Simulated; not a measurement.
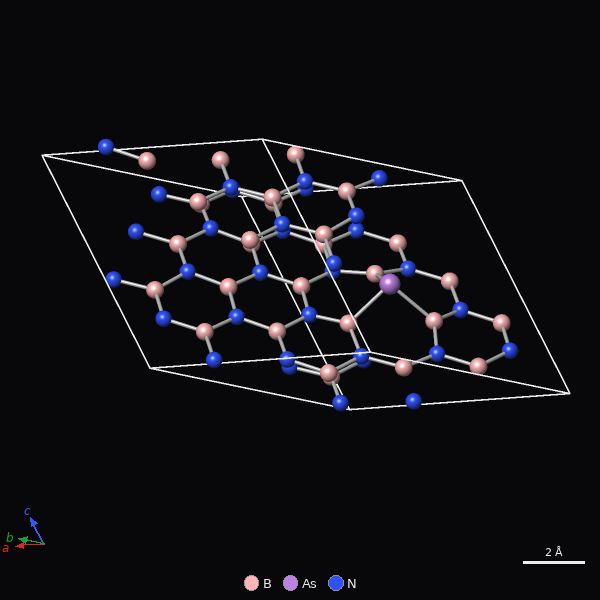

The crystal in a ball-and-stick representation, seen from a general direction. The supercell is outlined; an atom on or near a face, edge or corner is repeated at each equivalent position. The host is BN, in a cell of 48 sites, and the cell carries a charge of +1.

Q: Name the defect and give its surroundings.

A: Arsenic on a nitrogen site (a substitutional impurity). It is bonded to three B in a trigonal pyramidal arrangement at about 1.9 Å.

Results below were computed with DFT PBE+D3(BJ), scalar-relativistic, plane waves, PAW; the settings were wavefunction cutoff 420 eV, k-points on a 3×3×3 grid, Gaussian smearing of 0.01 eV, collinear spins.

Q: Does the cell have a net magnetic moment?

A: Yes, 1.0 μB in the cell.

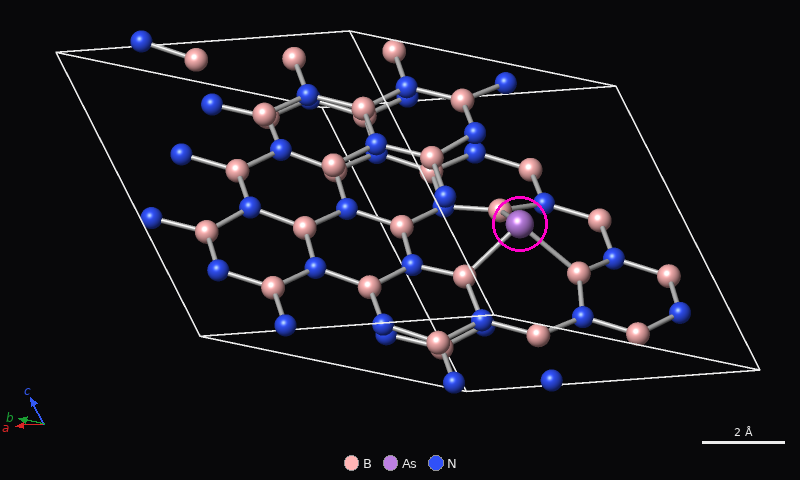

The same cell with a ring at the defect's site.

The atoms were relaxed in the host's cell with DFT PBE+D3(BJ), scalar-relativistic, plane waves, PAW.

Cost: the PBE+D3(BJ) relaxation behind this (48 atoms in its input) took 9.1 min on 4 threads of Arm Neoverse V1, with a peak memory of 2.2 GiB. The machine was shared, so the time is rough. The program was a development build.
